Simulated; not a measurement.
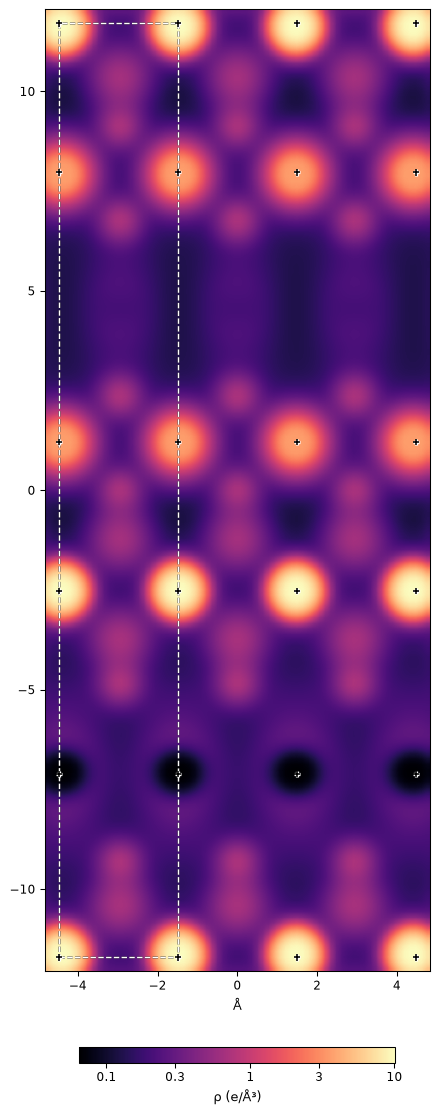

The valence charge density (pseudo) on a plane through atoms (crosses mark nuclei in the plane).

These are results of an electronic-structure code, DFT, PBE, plane-wave PAW, default files, scalar-relativistic, not measurements.

Candidates:
A. Ti4AlN3, a = 2.98 Å, b = 2.98 Å, c = 23.42 Å, α = 90.00°, β = 90.00°, γ = 120.00°. Space group P6₃/mmc; a structure from a database of computed crystals, not necessarily the ambient phase; computed without spin polarisation.
B. Si3N4, a = 7.59 Å, b = 7.59 Å, c = 2.90 Å, α = 90.00°, β = 90.00°, γ = 120.00°. Space group P6₃/m; computed pressure about 6 GPa in this cell.

Question: Which system is this?

Answer: Candidate A: Ti4AlN3 on the (010) plane of the conventional cell, which holds Ti, Al and N. Al–Al (2.98 Å): ρ is about 0.17 e/Å³ halfway.

Time and hardware: of two timed runs behind this, the shorter took 36 s of wall time and the longer 3.6 min, on one thread of Intel Xeon Platinum 8175M (Skylake/Cascade Lake) or Intel Xeon Platinum 8488C (Sapphire Rapids). Shared hosts; development build.
